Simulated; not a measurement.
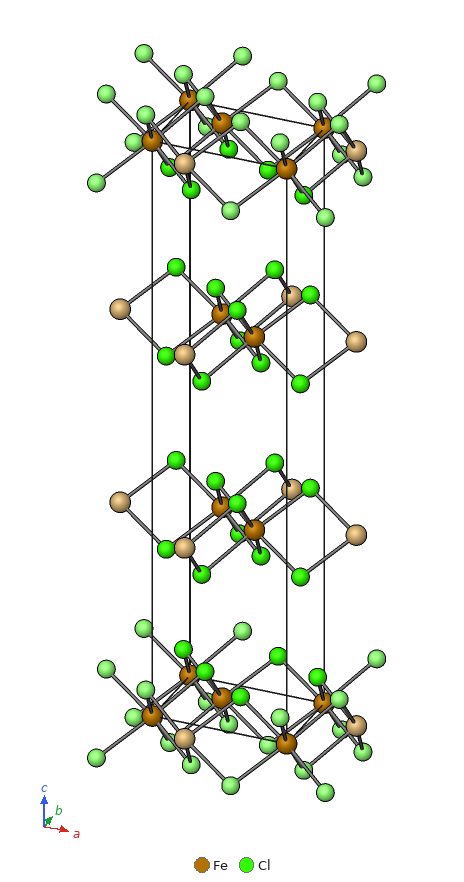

A ball-and-stick rendering, viewed slightly off an axis. The wireframe shows the conventional unit cell. Every bond is drawn to its end, so some atoms lie outside the box, in fainter colours.

Treated as bonds: Cl–Fe up to 3.03 Å (cut-off distances).

The composition is FeCl₃.

**What does the coordination shell of Fe look like?**

Six Cl in a distorted octahedral arrangement.

**Describe the environment of the Cl atoms.**

Each Cl has two Fe in a bent arrangement.

**What kind of network do the bonds form?**

The bonds build FeCl3 layers parallel to (001).

It goes back to a structure listed in the Materials Project. Atoms and cell were optimised with the program, DFT PBE, scalar-relativistic, plane waves, PAW.

Run time: the PBE cell relaxation behind this (24 atoms in its input) took 2.1 min of wall time on 4 threads of Intel Xeon Platinum 8488C (Sapphire Rapids), with a peak memory of 3.4 GiB. The host was shared, and the program was a development build.
